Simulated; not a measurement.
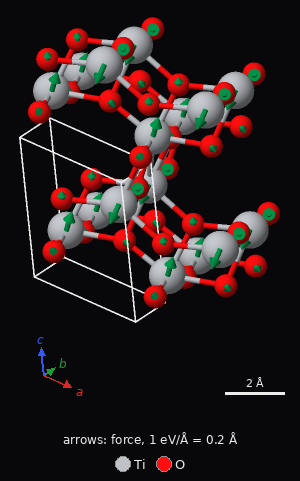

Starting geometry of crystalline TiO₂ (set up in P1) with the computed forces as green arrows. Style: ball-and-stick. Shown: the cell of the calculation, repeated 2 × 2 × 2 with one cell outlined, slightly off an axis.

Case: cure: more steps.

These are results of DFT PBE, scalar-relativistic, plane waves, PAW, not measurements. (plane-wave cutoff 420 eV; k-point mesh 6 × 6 × 4; occupations gaussian; smearing width 0.02 eV; no spin polarisation; cell and atoms relaxed; force threshold 0.005 eV/Å; at most 100 steps)

> What follows when this structure is relaxed?

It isn't relaxed: the largest force vector, on a Ti atom, is 3.95 eV/Å. The final displacements follow the starting forces only in part (cosine between the two patterns 0.79). The atom that moves furthest relative to the cell is a Ti atom (0.17 Å roughly along [2 0 1]). By element the largest moves are Ti 0.17 Å, O 0.15 Å. The volume changes by −0.4 %, with a = b 3.827 → 3.799 Å (−0.7 %), c 5.472 → 5.543 Å (+1.3 %), α 109.9° → 110.0°, β 109.9° → 110.0°. Some distances before and after: Ti–Ti 3.338 → 3.080 Å, O–Ti 1.728 → 1.946 Å, Ti–Ti 2.865 → 3.080 Å, O–Ti 2.160 → 1.946 Å. Bond angles that change, for instance: Ti–O–Ti 143.5° → 154.9°, Ti–O–Ti 113.3° → 102.5°, Ti–O–Ti 93.5° → 102.5°. The space group (tolerance 0.01 Å) goes from P1 (No. 1) to I4_1/amd (No. 141). Over 6 accepted moves (8 points after the start) the energy falls by 0.821 eV per cell of the calculation. Largest force component: 3.7 eV/Å at the start, 0.00048 eV/Å at the end. Pressure: 6.75 GPa at the start and 0.01 GPa at the end. At 2 points the geometry stayed and the basis and grid were re-selected for the new cell (energy shift of 0.6 meV per cell of the calculation at most each time).

Time and hardware: the PBE cell relaxation behind this (6 atoms in its input) took 5.7 min (wall time) on one thread of Intel Xeon at 2.5 GHz (Skylake/Cascade Lake), with a peak memory of 0.43 GiB. Command: `dft run input.yaml --threads 1 --pin off --max-ram 2560MiB --backend cpu --events-out ev --progress --plain --runs-dir out`. The host was shared, and the program was a development build.
